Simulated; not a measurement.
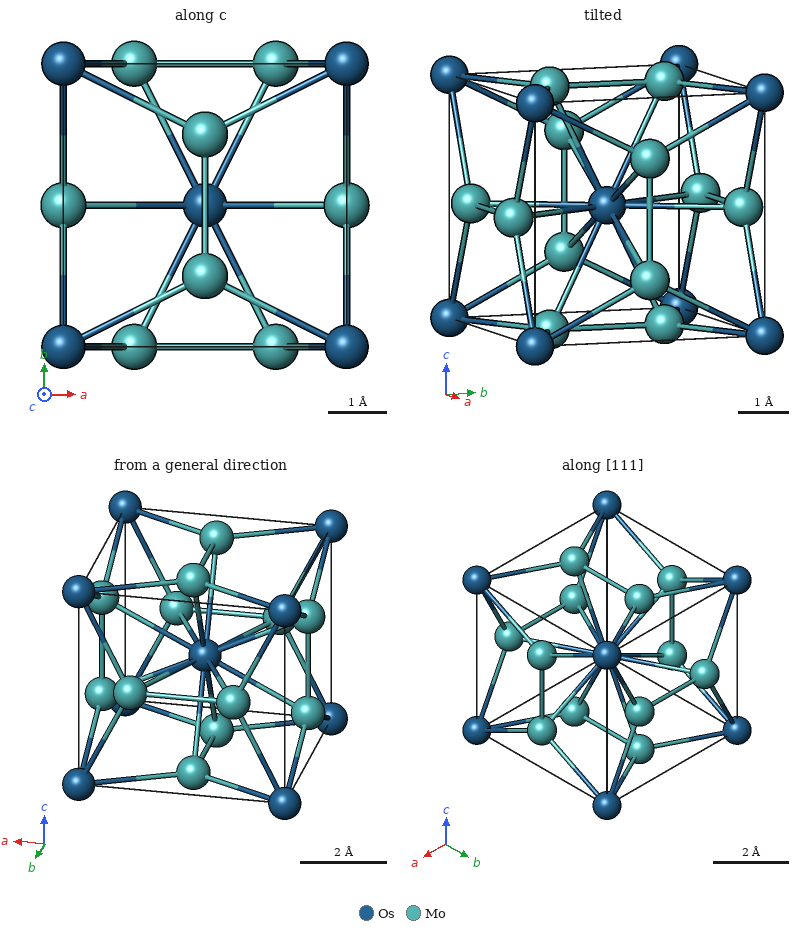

The figure gives a ball-and-stick picture of the atoms, viewed along the c axis, slightly off an axis, from a general direction and along [111]. The conventional unit cell is outlined; an atom on or near a face, edge or corner is repeated at each equivalent position.

Question: Read off the composition.

Answer: Mo₃Os. The cell holds 6 Mo, 2 Os, counting shared atoms by their share.

Question: Lattice type?

Answer: Primitive cubic.

Question: Determine the space group.

Answer: Pm-3n (No. 223), with Os on 2a and Mo on 6c.

Question: Which textbook structure type do you recognise?

Answer: Cr₃Si (A15) type.

Question: What are the neighbours of Os?

Answer: Each Os has twelve Mo at about 2.8 Å. Some metal-metal contacts may not be counted.

Question: In how many dimensions do the bonds extend?

Answer: The bonds build a three-dimensional framework.

The geometry is that of a structure as deposited in the Crystallography Open Database, scaled to 99.8 % of the listed volume, without relaxation. It was run through an electronic-structure code as a DFT input.

At this level of theory the cell isn't at rest (compressed, at 5 GPa), so its distances can differ from those at equilibrium, the more so the softer the solid.

Timing: the run behind this (8 atoms in its input) took 60 s of wall time on one thread (processor not recorded). The program was a development build.
